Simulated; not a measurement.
**Two runs on GaAs**

System: GaAs (Fm-3m, 2 atoms in the cell).
Method of run 1: DFT PBE, scalar-relativistic, plane waves, PAW, no spin polarisation.

The structure was made by swapping elements on the sites of another compound; it need not be a known phase. Text and figures count atoms from 1; the logs count them from 0 in places.

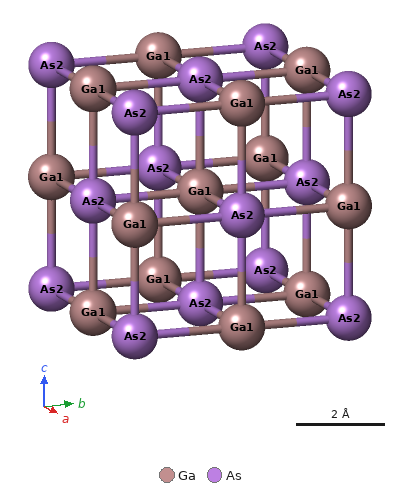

Figure 1. The input geometry (ball-and-stick view of the cell 4 times as large as that of the calculation, set on its symmetry axes, seen slightly off an axis; atoms are numbered from 1 in the order of the input). Near neighbours in the crystal (not all of them lie inside the picture): Ga has 6 As at 2.63 Å; As has 6 Ga at 2.63 Å.

The input, run 1:
```yaml
crystal:
  lattice:
    - [0.0, 2.626269553, 2.626269553]
    - [2.626269553, 0.0, 2.626269553]
    - [2.626269553, 2.626269553, 0.0]
  atoms:
    - { symbol: Ga, position: [0.5, 0.5, 0.5] }
    - { symbol: As, position: [0.0, 0.0, 0.0] }
basis:
  ecutwfc: 420
kpoints:
  mp_grid: { grid: [14, 14, 14] }
hamiltonian:
  xc: pbe
scf:
  occupations: { method: gaussian, width: 0.1 }
output:
  forces: true
  stress: true
  eigenvalues: true
```

Hardware: 1 thread of an Arm (aarch64) CPU, shared host.

Output, shortened to warnings, some set-up lines, iterations and results (run 1):
```
Basis set: ecut = 420 eV, 725 PW (Γ), exchange–correlation on 50×50×50 points (8 copies of the dense FFT grid, shifted against one another)
Symmetry: 48 space group operations
k-points: 104 of 2744
Initial density: superposition of atomic densities (neutral atoms: chi_scale 0, normalization atom), corrected by the library's trained network
[...]
SCF iter   1: F=—  HF=-8639.148730 eV  |F-HF|=—  |Δ(HF+E_count)|=         —  Δρ=2.06e-3  dr2=1.98e-3  ethr=1.77e-3  ⟨swp⟩=5.1  Hψ=8324  notcnv=0
SCF iter   2: F=—  HF=-8639.148131 eV  |F-HF|=—  |Δ(HF+E_count)|=   5.99e-4  Δρ=1.55e-3  dr2=7.72e-4  ethr=7.06e-6  ⟨swp⟩=2.0  Hψ=3283  notcnv=0
SCF iter   3: F=—  HF=-8639.148206 eV  |F-HF|=—  |Δ(HF+E_count)|=   7.52e-5  Δρ=8.06e-4  dr2=1.88e-4  ethr=2.76e-6  ⟨swp⟩=2.0  Hψ=2780  notcnv=0
SCF iter   4: F=—  HF=-8639.148026 eV  |F-HF|=—  |Δ(HF+E_count)|=   1.80e-4  Δρ=3.96e-4  dr2=2.30e-5  ethr=6.73e-7  ⟨swp⟩=2.0  Hψ=2803  notcnv=0
SCF iter   5: F=—  HF=-8639.148021 eV  |F-HF|=—  |Δ(HF+E_count)|=   5.20e-6  Δρ=1.09e-4  dr2=5.03e-6  ethr=8.21e-8  ⟨swp⟩=2.0  Hψ=2689  notcnv=0
SCF iter   6: F=—  HF=-8639.148021 eV  |F-HF|=—  |Δ(HF+E_count)|=   6.95e-8  Δρ=3.09e-5  dr2=4.41e-7  ethr=1.79e-8  ⟨swp⟩=2.0  Hψ=3234  notcnv=0
SCF iter   7: F=—  HF=-8639.148021 eV  |F-HF|=—  |Δ(HF+E_count)|=   1.22e-8  Δρ=3.42e-5  dr2=2.27e-7  ethr=3.57e-10  ⟨swp⟩=5.5  Hψ=8629  notcnv=0
SCF iter   8: F=-8639.148021 eV  HF=-8639.148021 eV  |F-HF|=4.22e-8  |Δ(HF+E_count)|=   8.47e-8  Δρ=1.13e-5  dr2=2.30e-8  ethr=3.57e-10  ⟨swp⟩=3.0  Hψ=7397  notcnv=0
SCF 1 converged in 8 iterations: F = -8639.148021 eV  dr2 = 2.30e-8
SCF converged after 8 iterations
Free energy (F): -8639.148021 eV
Harris-Foulkes:  -8639.148021 eV  (|F-HF|=4.22e-8)
Internal energy: -8639.140799 eV  (E = F + TS)
E sigma→0 (E₀):  -8639.144410 eV
Entropy (-TS):   -0.007221 eV (-3.611 meV/atom)
Fermi energy:    11.363136 eV
--- Per-component energies (eV) ---
  E_band       = -228.086858
  E_kinetic    = 220.024471
  E_local      = -3277.844672  (includes V_loc(G=0)·N_el)
  E_nonlocal   = -246.380742
  E_hartree    = 1696.155905
  E_xc         = -149.267127
  E_vxc        = -138.517715  (∫ρ·V_xc dr)
  E_paw        = -3823.134274  (= ΣΔE_a)
  E_vpaw       = -177.689347  (= ΣTr[D̂ρ^β])
  E_aug_tail   = -0.000116  (compensation charges beyond the density's cutoff)
  E_ewald      = -3058.694243
  E_smearing   = -0.007221  (= −TS)
  E_closure    = 0.000000  (closes the sum)
  Σ components = -8639.148021   (vs F -8639.148021, Δ=0.00e0)
--- Forces (eV/Å), atoms counted from 1 ---
  atom   1  Ga     0.00000000    -0.00000000    -0.00000000
  atom   2  As    -0.00000000     0.00000000     0.00000000
  max |Σ_I F_I| component: 3.83e-29 eV/Å
--- Stress (GPa, compression-positive) ---
        6.612244       0.000000       0.000000
       -0.000000       6.612244      -0.000000
       -0.000000      -0.000000       6.612244
  P = ⅓ Tr σ = 6.6122 GPa (66.122 kbar)
```

Run 2 used a changed input.

The two runs side by side:

| quantity | run 1 | run 2 |
| --- | --- | --- |
| outcome | converged | converged |
| free energy per atom (eV) | −4319.5740 | −4319.5794 |
| energy per atom, smearing taken to zero (eV) | −4319.5722 | −4319.5774 |
| gap on the mesh (eV) | 0.00 | 0.00 |
| pressure (GPa) | 6.61 | 6.37 |
| largest force (eV/Å) | 0.000 | 0.000 |
| SCF iterations | 8 | 7 |
| irreducible k-points | 104 | 16 |
| plane waves at Γ | 725 | 725 |
| wall time (shared host) | 5.2 s | 1.1 s |

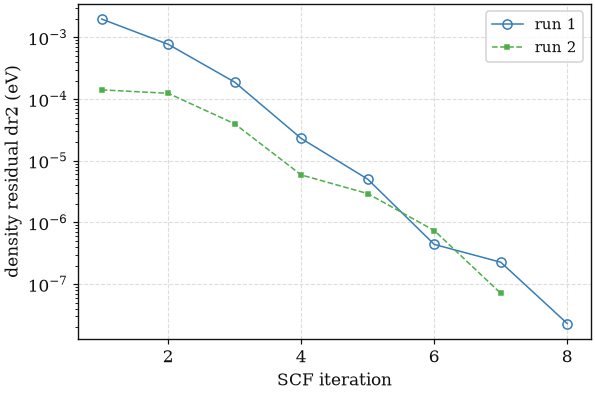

Figure 2. Convergence of the two runs: density residual dr2 against the SCF iteration. Run 1 takes 8 iterations in all, and run 2 takes 7.

What was changed in the input?

The change (lines with − go, lines with + come):
```diff
-  mp_grid: { grid: [14, 14, 14] }
+  mp_grid: { grid: [6, 6, 6] }
```

The free energy of run 2 is 5.4 meV per atom lower, which measures how much it depends on this numerical setting. The pressure goes from 6.61 to 6.37 GPa. The SCF takes 7 iterations against 8. The irreducible k-points go from 104 to 16.

Output, shortened to warnings, some set-up lines, iterations and results (run 2):
```
Basis set: ecut = 420 eV, 725 PW (Γ), exchange–correlation on 50×50×50 points (8 copies of the dense FFT grid, shifted against one another)
Symmetry: 48 space group operations
k-points: 16 of 216
Initial density: superposition of atomic densities (neutral atoms: chi_scale 0, normalization atom), corrected by the library's trained network
[...]
SCF iter   1: F=—  HF=-8639.159049 eV  |F-HF|=—  |Δ(HF+E_count)|=         —  Δρ=6.77e-4  dr2=1.41e-4  ethr=1.77e-3  ⟨swp⟩=5.3  Hψ=1276  notcnv=0
SCF iter   2: F=—  HF=-8639.158716 eV  |F-HF|=—  |Δ(HF+E_count)|=   3.33e-4  Δρ=6.73e-4  dr2=1.24e-4  ethr=5.05e-7  ⟨swp⟩=2.5  Hψ=633  notcnv=0
SCF iter   3: F=—  HF=-8639.158719 eV  |F-HF|=—  |Δ(HF+E_count)|=   2.88e-6  Δρ=3.30e-4  dr2=3.97e-5  ethr=4.44e-7  ⟨swp⟩=2.0  Hψ=375  notcnv=0
SCF iter   4: F=—  HF=-8639.158735 eV  |F-HF|=—  |Δ(HF+E_count)|=   1.60e-5  Δρ=1.39e-4  dr2=5.89e-6  ethr=1.42e-7  ⟨swp⟩=3.0  Hψ=517  notcnv=0
SCF iter   5: F=—  HF=-8639.158735 eV  |F-HF|=—  |Δ(HF+E_count)|=   2.20e-7  Δρ=1.47e-4  dr2=2.94e-6  ethr=2.11e-8  ⟨swp⟩=2.0  Hψ=507  notcnv=0
SCF iter   6: F=—  HF=-8639.158735 eV  |F-HF|=—  |Δ(HF+E_count)|=   1.67e-7  Δρ=6.92e-5  dr2=7.40e-7  ethr=1.05e-8  ⟨swp⟩=2.0  Hψ=367  notcnv=0
SCF iter   7: F=-8639.158735 eV  HF=-8639.158735 eV  |F-HF|=1.27e-7  |Δ(HF+E_count)|=   9.81e-8  Δρ=1.92e-5  dr2=7.11e-8  ethr=3.57e-10  ⟨swp⟩=3.1  Hψ=1174  notcnv=0
SCF 1 converged in 7 iterations: F = -8639.158735 eV  dr2 = 7.11e-8
SCF converged after 7 iterations
Free energy (F): -8639.158735 eV
Harris-Foulkes:  -8639.158735 eV  (|F-HF|=1.27e-7)
Internal energy: -8639.150808 eV  (E = F + TS)
E sigma→0 (E₀):  -8639.154771 eV
Entropy (-TS):   -0.007927 eV (-3.963 meV/atom)
Fermi energy:    11.469341 eV
--- Per-component energies (eV) ---
  E_band       = -227.816265
  E_kinetic    = 220.113793
  E_local      = -3278.457966  (includes V_loc(G=0)·N_el)
  E_nonlocal   = -246.154135
  E_hartree    = 1696.735697
  E_xc         = -149.181765
  E_vxc        = -138.429949  (∫ρ·V_xc dr)
  E_paw        = -3823.512072  (= ΣΔE_a)
  E_vpaw       = -178.343657  (= ΣTr[D̂ρ^β])
  E_aug_tail   = -0.000117  (compensation charges beyond the density's cutoff)
  E_ewald      = -3058.694243
  E_smearing   = -0.007927  (= −TS)
  E_closure    = -0.000000  (closes the sum)
  Σ components = -8639.158735   (vs F -8639.158735, Δ=0.00e0)
--- Forces (eV/Å), atoms counted from 1 ---
  atom   1  Ga     0.00000000     0.00000000     0.00000000
  atom   2  As    -0.00000000     0.00000000    -0.00000000
  max |Σ_I F_I| component: 1.95e-29 eV/Å
--- Stress (GPa, compression-positive) ---
        6.374280      -0.000000      -0.000000
       -0.000000       6.374280      -0.000000
       -0.000000      -0.000000       6.374280
  P = ⅓ Tr σ = 6.3743 GPa (63.743 kbar)
```

For run 1: The cell is under a pressure of 6.6 GPa at this level, so it is not at its volume of zero pressure. For run 2: The cell is under a pressure of 6.4 GPa at this level, so it is not at its volume of zero pressure.
